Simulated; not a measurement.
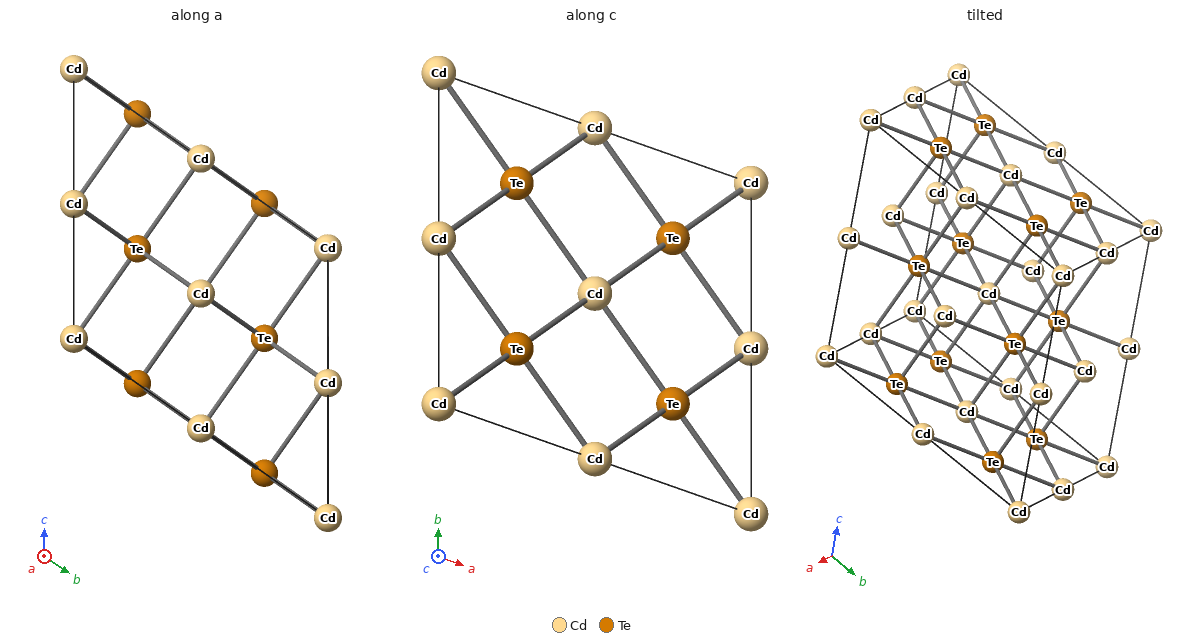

The figure gives a ball-and-stick picture of the atoms, viewed along the a axis, along the c axis and slightly off an axis. The unit cell is drawn as a box.

State composition, symmetry and coordination.

- The stoichiometry is CdTe.
- Strictly the space group is I4/mmm (No. 139, within 0.01 Å). It is a distorted form of a face-centred cubic structure, space group Fm-3m (No. 225) within 0.25 Å: rock salt (NaCl type).
- In the cell are 8 Cd, 8 Te, which makes 8 formula units.
- Cd is linked to six Te in an octahedral arrangement. About every Te there are six Cd in an octahedral arrangement.
- The bonds build a three-dimensional framework.

The cell started as a structure listed in the Materials Project. Earlier steps of the study may have refined or changed the cell and positions. It was run through an electronic-structure code as a DFT input.

Cost: the PBE single point behind this (16 atoms in its input) needed 17 s (wall time) on 4 threads of AMD EPYC 9R45 (Zen 5), with a peak memory of 2.9 GiB. The host was shared with other jobs. The program was a development build.
